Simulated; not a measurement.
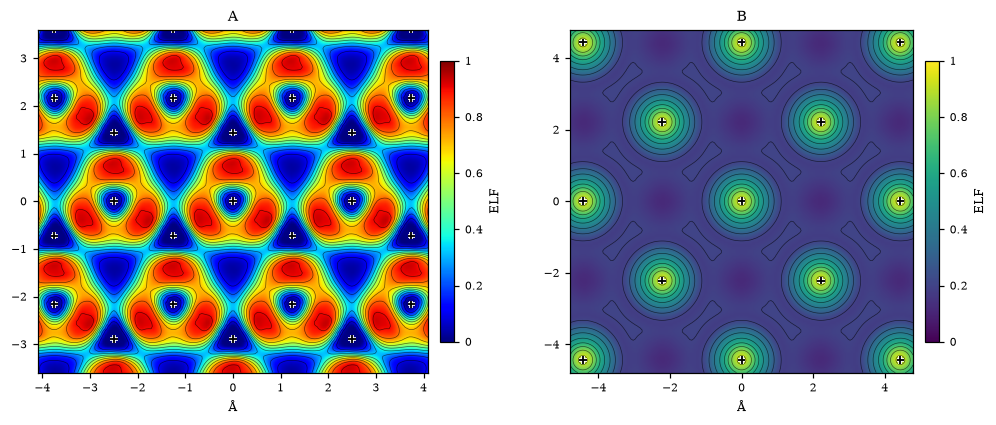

The ELF of 2 systems, each on a plane through atoms (crosses mark nuclei in the plane).

Method: Kohn-Sham DFT of a periodic cell, PBE, built-in PAW.

System 1: BN, the (001) plane of the conventional cell. Space group P6₃/mmc; computed pressure about 5 GPa in this cell.

System 2: Cd, the (100) plane of the conventional cell. Space group Fm-3m; a cell that goes back to a database of computed crystals (as listed there, or changed since), not necessarily the ambient phase; computed pressure about 2 GPa in this cell.

Which map belongs to which system?

Panel A is system 1, BN: the plane holds N and B. B–N (1.44 Å): the ELF peaks at about 0.95 between the atoms, as expected for a polar covalent bond. Panel B is system 2, Cd: the plane holds Cd. Cd–Cd (3.14 Å): the ELF is about 0.20 at the midpoint (no localised pair shows between them).

Time and hardware: of two timed runs behind this (PBE single point), the shorter took 1.1 s of wall time and the longer 3 s, on one thread of Intel Xeon at 2.3 GHz. The hosts were shared, so the times are rough. The program was a development build.
